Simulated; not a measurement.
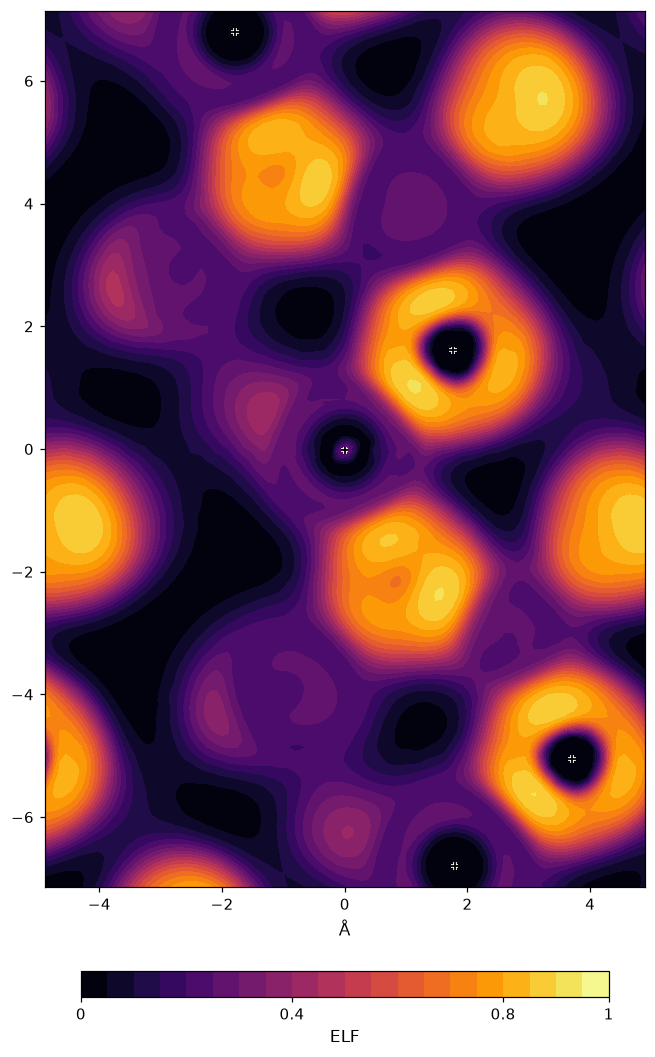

The electron localisation function on a plane through atoms (crosses mark nuclei in the plane).

These are results of DFT PBE, scalar-relativistic, plane waves, PAW, not measurements.

Candidates:
A. In$_{7}$Ga$_{6}$CuP$_{14}$ (cell charge +1, with a compensating background) (cell with a defect), a = 9.08 Å, b = 9.08 Å, c = 9.08 Å, α = 72.36°, β = 72.36°, γ = 72.36°. Spin-polarised.
B. Al$_{4}$Ga$_{4}$N$_{8}$F (cell charge −1, with a compensating background) (cell with a defect), a = 6.32 Å, b = 6.32 Å, c = 6.32 Å, α = 90.22°, β = 119.87°, γ = 119.87°. 

Which system is this?

Answer. Candidate A: In$_{7}$Ga$_{6}$CuP$_{14}$ on the (101̄) plane of the calculation cell, which holds In, Ga and P. Ga–P (2.40 Å): the ELF peaks at about 0.90 in the valence shell of P, 0.8 Å from its nucleus, and is about 0.75 at the midpoint.

Cost: of two timed runs behind this (PBE relaxation; inputs of 17 to 28 atoms), the shorter took 46 s of wall time and the longer 88 s, on 4 threads of AMD EPYC 9R45 (Zen 5) or Arm Neoverse V2. The hosts were shared with other jobs. The program was a development build.
